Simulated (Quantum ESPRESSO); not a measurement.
Li: density-of-states run (part 2 of 2)

The same run, continued: Li (Im-3m, 1 atom in the cell); Kohn-Sham DFT of a periodic cell, AM05, unnamed-code NC SR PBE, no spin polarisation (Quantum ESPRESSO 7.5); cutoff 1034.03 eV, 11×11×11 k-mesh, fermi-dirac of 0.05 eV. The structure derives from an entry of the Crystallography Open Database.

Geometry of the input (Å; fractional positions):
```
1.7547  1.7547  1.7547
-1.7547  1.7547  1.7547
-1.7547  -1.7547  1.7547
Li 0.0000  0.0000  0.0000
```

Log, continued:
```
          k =-0.1818-0.1818 0.5455 (  1634 PWs)   bands (ev):

   -45.1549   0.6713   5.9155   7.8053  12.7278  14.9165

          k =-0.1818 0.7273-0.3636 (  1637 PWs)   bands (ev):

   -45.1530   1.9026   4.2916   7.2069  12.5531  15.5489

          k =-0.2727 0.2727 0.1818 (  1620 PWs)   bands (ev):

   -45.1612  -1.0166   8.5749  10.2125  10.9176  18.0032

          k =-0.2727 0.7273-0.2727 (  1635 PWs)   bands (ev):

   -45.1523   3.1741   3.1741   6.5935  12.6026  16.5123

          k =-0.3636 0.3636 0.1818 (  1625 PWs)   bands (ev):

   -45.1577   0.0325   6.1176   9.4666  10.3480  17.8281

          k =-0.3636 0.2727 0.2727 (  1626 PWs)   bands (ev):

   -45.1581  -0.0997   7.1229   8.2784  10.2024  19.0922

          k = 0.5455-0.5455 0.1818 (  1629 PWs)   bands (ev):

   -45.1556   1.1804   4.2496   9.0885  10.0578  17.6218

          k = 0.5455-0.6364 0.2727 (  1632 PWs)   bands (ev):

   -45.1558   1.0806   5.1485   7.4838   9.8135  19.4874

          k = 0.4545-0.5455 0.2727 (  1633 PWs)   bands (ev):

   -45.1549   1.9955   3.9140   7.2652   9.6847  19.5264

          k = 0.4545-0.6364 0.3636 (  1632 PWs)   bands (ev):

   -45.1546   2.3669   3.9788   6.3417   9.5836  20.6432

          k = 0.0000 0.0000 0.3636 (  1621 PWs)   bands (ev):

   -45.1627  -1.4644  10.7516  10.7516  13.1924  13.3722

          k = 0.0000-0.0909 0.4545 (  1637 PWs)   bands (ev):

   -45.1587  -0.6863   8.7197   9.6424  12.5032  13.3385

          k = 0.0000-0.1818 0.5455 (  1646 PWs)   bands (ev):

   -45.1550   0.3800   6.3787   8.8822  12.1307  14.0682

          k = 0.0000-0.2727 0.6364 (  1646 PWs)   bands (ev):

   -45.1528   1.5570   4.5179   8.4981  11.9107  15.1247

          k =-0.0909-0.0909 0.5455 (  1636 PWs)   bands (ev):

   -45.1550   0.2501   7.3839   8.3005  12.2978  13.0530

          k =-0.0909-0.1818 0.6364 (  1641 PWs)   bands (ev):

   -45.1522   1.4490   5.4789   7.6068  12.3019  13.6506

          k =-0.0909 0.7273-0.2727 (  1636 PWs)   bands (ev):

   -45.1511   2.3792   4.2542   7.4058  12.2270  14.6109

          k =-0.1818 0.8182-0.2727 (  1638 PWs)   bands (ev):

   -45.1505   2.7427   4.3368   6.6644  13.3897  13.4043

          k = 0.6364-0.6364 0.3636 (  1631 PWs)   bands (ev):

   -45.1561   0.9674   6.3505   6.3505   9.3383  20.8078

          k = 0.5455-0.5455 0.3636 (  1627 PWs)   bands (ev):

   -45.1549   2.2529   4.4811   5.9617   9.0316  21.5840

          k = 0.4545-0.5455 0.4545 (  1631 PWs)   bands (ev):

   -45.1545   3.5863   3.5863   5.1073   8.8359  22.4672

          k = 0.0000 0.0000 0.5455 (  1633 PWs)   bands (ev):

   -45.1550   0.1105   8.5230   8.5230  10.7722  12.8541

          k = 0.0000-0.0909 0.6364 (  1639 PWs)   bands (ev):

   -45.1517   1.2090   6.8409   7.7580  10.6689  12.8668

          k = 0.0000-0.1818 0.7273 (  1633 PWs)   bands (ev):

   -45.1497   2.4755   5.0088   7.3719  10.9930  13.5183

          k =-0.0909-0.0909 0.7273 (  1630 PWs)   bands (ev):

   -45.1492   2.4508   5.8202   6.8719  10.7240  12.6937

          k =-0.0909 0.8182-0.1818 (  1628 PWs)   bands (ev):

   -45.1482   3.5444   4.6525   6.5819  11.1973  12.6111

          k = 0.0000 0.0000 0.7273 (  1617 PWs)   bands (ev):

   -45.1487   2.3491   6.9907   6.9907   9.1586  12.2570

          k = 0.0000-0.0909 0.8182 (  1636 PWs)   bands (ev):

   -45.1469   3.7141   5.7210   6.6036   9.4662  11.3676

          k =-0.0909 0.9091-0.0909 (  1647 PWs)   bands (ev):

   -45.1460   5.0335   5.0335   6.2097   9.9316   9.9316

          k = 0.0000 0.0000 0.9091 (  1654 PWs)   bands (ev):

   -45.1452   5.1495   6.2162   6.2162   8.3517   9.3473

     the Fermi energy is     0.8046 ev

!    total energy              =     -14.34887132 Ry
     estimated scf accuracy    <          2.7E-11 Ry
     smearing contrib. (-TS)   =      -0.00027126 Ry
     internal energy E=F+TS    =     -14.34860006 Ry

     The total energy is F=E-TS. E is the sum of the following terms:
     one-electron contribution =      -9.85820028 Ry
     hartree contribution      =       3.68260875 Ry
     xc contribution           =      -3.23407636 Ry
     ewald contribution        =      -4.93893217 Ry

     convergence has been achieved in   6 iterations

     Forces acting on atoms (cartesian axes, Ry/au):

     atom    1 type  1   force =     0.00000000    0.00000000    0.00000000

     Total force =     0.000000     Total SCF correction =     0.000000

     Computing stress (Cartesian axis) and pressure

          total   stress  (Ry/bohr**3)                   (kbar)     P=       -5.44
  -0.00003700  -0.00000000   0.00000000           -5.44       -0.00        0.00
  -0.00000000  -0.00003700  -0.00000000           -0.00       -5.44       -0.00
   0.00000000  -0.00000000  -0.00003700            0.00       -0.00       -5.44

=------------------------------------------------------------------------------=
   JOB DONE.
=------------------------------------------------------------------------------=
```

File nscf.out:
```
This program is part of the open-source Quantum ESPRESSO suite
     for quantum simulation of materials; please cite
         "P. Giannozzi et al., J. Phys.:Condens. Matter 21 395502 (2009);
         "P. Giannozzi et al., J. Phys.:Condens. Matter 29 465901 (2017);
         "P. Giannozzi et al., J. Chem. Phys. 152 154105 (2020);
          URL
     in publications or presentations arising from this work. More details at

     IMPORTANT: XC functional enforced from input :
     Exchange-correlation= XC-000I-000I-120L-135L-000I-000I
                           (   0   0 120 135   0   0   0)
     Any further DFT definition will be discarded
     Please, verify this is what you really want

     Atomic positions and unit cell read from directory:
     ./tmp/pwscf.save/

     [opt_tetra]  Optimized tetrahedron method is used.

     G-vector sticks info
     --------------------
     sticks:   dense  smooth     PW     G-vecs:    dense   smooth      PW
     Sum         749     749    229                13067    13067    2171

     Using Slab Decomposition

     bravais-lattice index     =            3
     lattice parameter (alat)  =       6.6316  a.u.
     unit-cell volume          =     145.8237 (a.u.)^3
     number of atoms/cell      =            1
     number of atomic types    =            1
     number of electrons       =         3.00
     number of Kohn-Sham states=            6
     kinetic-energy cutoff     =      76.0000  Ry
     charge density cutoff     =     304.0000  Ry
     Exchange-correlation= XC-000I-000I-120L-135L-000I-000I
                           (   0   0 120 135   0   0   0)

     celldm(1)=   6.631616  celldm(2)=   0.000000  celldm(3)=   0.000000
     celldm(4)=   0.000000  celldm(5)=   0.000000  celldm(6)=   0.000000

     crystal axes: (cart. coord. in units of alat)
               a(1) = (   0.500000   0.500000   0.500000 )
               a(2) = (  -0.500000   0.500000   0.500000 )
               a(3) = (  -0.500000  -0.500000   0.500000 )

     reciprocal axes: (cart. coord. in units 2 pi/alat)
               b(1) = (  1.000000  0.000000  1.000000 )
               b(2) = ( -1.000000  1.000000  0.000000 )
               b(3) = (  0.000000 -1.000000  1.000000 )

     PseudoPot. # 1 for Li read from file:
     Li.upf
     Pseudo is Norm-conserving, Zval =  3.0
    unnamed make-channels, of a published file: Generated using ONCVPSP code by D. R.
     Using radial grid of 1944 points,  4 beta functions with:
                l(1) =   0
                l(2) =   0
                l(3) =   1
                l(4) =   1

     atomic species   valence    mass     pseudopotential
     Li                3.00     6.94000     Li( 1.00)

     48 Sym. Ops., with inversion, found

   Cartesian axes

     site n.     atom                  positions (alat units)
         1        Li     tau(   1) = (   0.0000000   0.0000000   0.0000000  )

     number of k points=   165 (tetrahedron method)

     Number of k-points >= 100: set verbosity='high' to print them.

     Dense  grid:    13067 G-vectors     FFT dimensions: (  32,  32,  32)

     WARNING: libxc functional with ID  120 depends
      on external parameters: check the user_guide of
      QE if you need to modify them or to check their
      default values.

     WARNING: libxc functional with ID  135 depends
      on external parameters: check the user_guide of
      QE if you need to modify them or to check their
      default values.

     The potential is recalculated from file :
     ./tmp/pwscf.save/charge-density

     Starting wfcs are    2 randomized atomic wfcs +    4 random wfcs

     Band Structure Calculation
     Davidson diagonalization with overlap

     ethr =  3.33E-10,  avg # of iterations = 25.8

     End of band structure calculation

     Number of k-points >= 100: set verbosity='high' to print the bands.

     the Fermi energy is     0.8050 ev
     (compare with:     0.8046 eV, computed in scf)

=------------------------------------------------------------------------------=
   JOB DONE.
=------------------------------------------------------------------------------=
```

File dos.out:
```
This program is part of the open-source Quantum ESPRESSO suite
     for quantum simulation of materials; please cite
         "P. Giannozzi et al., J. Phys.:Condens. Matter 21 395502 (2009);
         "P. Giannozzi et al., J. Phys.:Condens. Matter 29 465901 (2017);
         "P. Giannozzi et al., J. Chem. Phys. 152 154105 (2020);
          URL
     in publications or presentations arising from this work. More details at

     ./tmp/pwscf.save/

     WARNING: libxc functional with ID  120 depends
      on external parameters: check the user_guide of
      QE if you need to modify them or to check their
      default values.

     WARNING: libxc functional with ID  135 depends
      on external parameters: check the user_guide of
      QE if you need to modify them or to check their
      default values.

     IMPORTANT: XC functional enforced from input :
     Exchange-correlation= XC-000I-000I-120L-135L-000I-000I
                           (   0   0 120 135   0   0   0)
     Any further DFT definition will be discarded
     Please, verify this is what you really want

     G-vector sticks info
     --------------------
     sticks:   dense  smooth     PW     G-vecs:    dense   smooth      PW
     Sum         749     749    229                13067    13067    2171

     Using Slab Decomposition

     Optimized tetrahedron method used

     [opt_tetra]  Optimized tetrahedron method is used.

=------------------------------------------------------------------------------=
   JOB DONE.
=------------------------------------------------------------------------------=
```

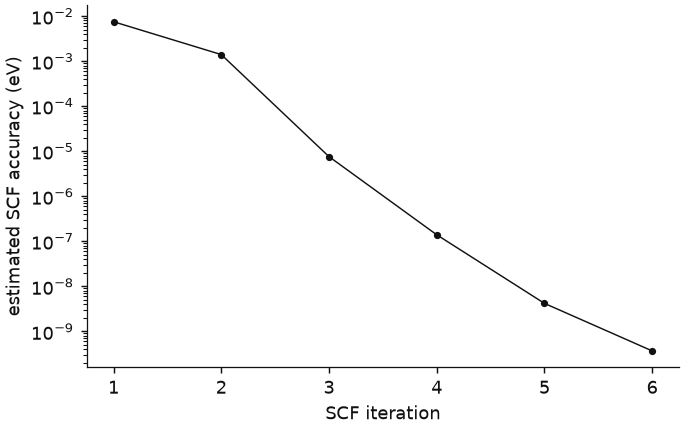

*Convergence of the self-consistent field: estimated SCF accuracy against the iteration.*

The field takes 6 iterations in all.

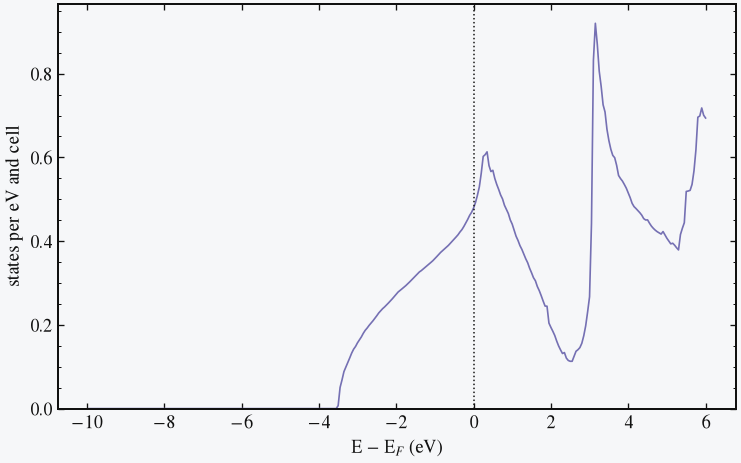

*Density of states from the levels on the mesh of the run, whose fine structure reflects that mesh, with energies from the Fermi level of the run.*

At the top of the window the curve may fall because the computed bands end.

Summary:

| quantity | value |
| --- | --- |
| outcome | converged |
| space group (tolerance 0.01 Å) | Im-3m (229) |
| electrons treated | 3 |
| free energy | −195.2263 eV |
| Fermi energy | 0.805 eV |
| gap on the k-point mesh | none (metallic) |
| pressure | −0.54 GPa |
| largest force (length of the vector) | under 0.001 eV/Å |
| hardware | 1 thread of Arm Neoverse N1, 24 GiB of memory available, shared host |
| wall time | 30 s |
| peak memory | 0.05 GiB |

Remarks:

Also noted for this run: potentials made for another functional. Points of doubt noted for this run: potentials made for another functional.
